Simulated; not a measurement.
System: Cu3Al, space group Fm-3m, 4 atoms in the primitive cell. The cell is scaled at fixed shape and fractional positions; at the middle volume, cubic a = 5.776 Å. LDA, all-electron LAPW, no spin polarisation, no spin-orbit coupling, 8×8×8 k mesh, Fermi-Dirac smearing of 0.05 eV.

It is a metal. At 12.04 Å³/atom some levels near the Fermi level are X single above at +1.95 eV, K single below at −0.76 eV and W double below at −1.99 eV (named by k point, degeneracy and side).

How does each level move against the Fermi level from 11.32 Å³/atom to 12.77 Å³/atom?

X single above goes from +2.11 to +1.80 eV, K single below goes from −0.86 to −0.68 eV and W double below goes from −2.08 to −1.91 eV.

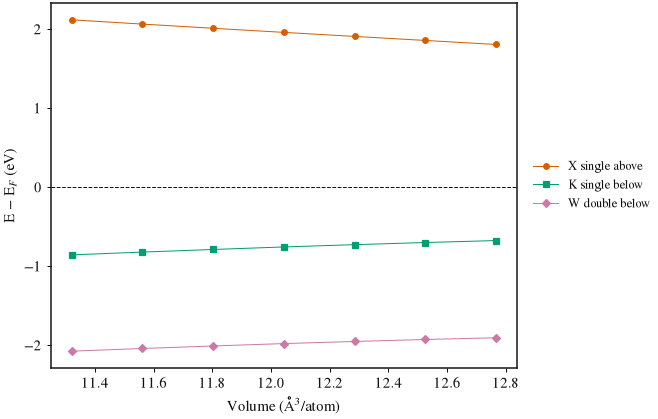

Levels at named k points against volume, from the Fermi level of each run. Each is named by its point, its degeneracy (spin aside) and its side of the Fermi level at the middle volume, where it is the nearest level on that side.

```
       volume  X single above (eV)  K single below (eV)  W double below (eV)
11.32 Å³/atom                 2.11                −0.86                −2.08
11.56 Å³/atom                 2.06                −0.83                −2.05
11.80 Å³/atom                 2.00                −0.80                −2.02
12.04 Å³/atom                 1.95                −0.76                −1.99
12.28 Å³/atom                 1.90                −0.73                −1.96
12.53 Å³/atom                 1.85                −0.71                −1.93
12.77 Å³/atom                 1.80                −0.68                −1.91
```

The cell comes from a database of computed structures, and whether it is the stable form of this composition wasn't checked. The Fermi level is that of this mesh and smearing. The pressure runs from 4 to −13 GPa along the series.

Run times: 7 timed runs behind this (LDA single point; inputs of 4 atoms) took 10 to 11 s of wall time each (median 10 s), on 2 threads of Arm Neoverse V2. Launch command: `dft run input.yaml --threads 2 --pin off --max-ram 8192MiB --backend cpu --events-out ev --progress --plain --runs-dir out`. The hosts were shared, so the times are rough. The program was a development build.
